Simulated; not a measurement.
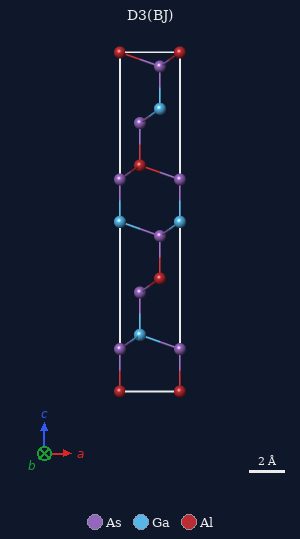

A crystal of AlGaAs2 (set up in R3m), relaxed (cell and atoms) with several dispersion corrections. The picture shows the result with D3(BJ). A ball-and-stick model of the conventional cell (3 times the calculation's cell), seen along the b axis. Lengths and directions refer to the drawn axes.

Computed with an electronic-structure code: PBEsol, built-in PAW. (plane-wave cutoff 420 eV; k-point mesh 8 × 8 × 8; occupations fermi-dirac; smearing width 0.05 eV; no spin polarisation; cell and atoms relaxed; force threshold 0.01 eV/Å)

```csv
dispersion correction,volume (Å³/atom),a (Å),c (Å)
D3(BJ),22.120,3.970,19.444
D4,?,?,?
D3(BJ)-ATM,22.192,3.975,19.465
none,22.765,4.009,19.628
```

**One row is withheld. What does the calculation give there?**

With D4 the volume falls between D3(BJ)-ATM (22.192) and none (22.765). The calculation gives 22.313 Å³/atom (a = 3.982 Å, c = 19.500 Å). In order of volume: D3(BJ) < D3(BJ)-ATM < D4 < none; the spread is 2.9 %.

Each member starts from this one structure; whether another phase lies lower wasn't checked.

Run times: 4 timed runs behind this (inputs of 4 atoms) needed 14 to 20 s of wall time each, on 2 threads of Intel Xeon 6975P-C (Granite Rapids). Among them: PBEsol cell relaxation, 14 s; PBEsol+D3(BJ) cell relaxation, 18 s; PBEsol+D4 cell relaxation, 18 s. Each time covers all that its run computed. The hosts were shared, and the program was a development build.
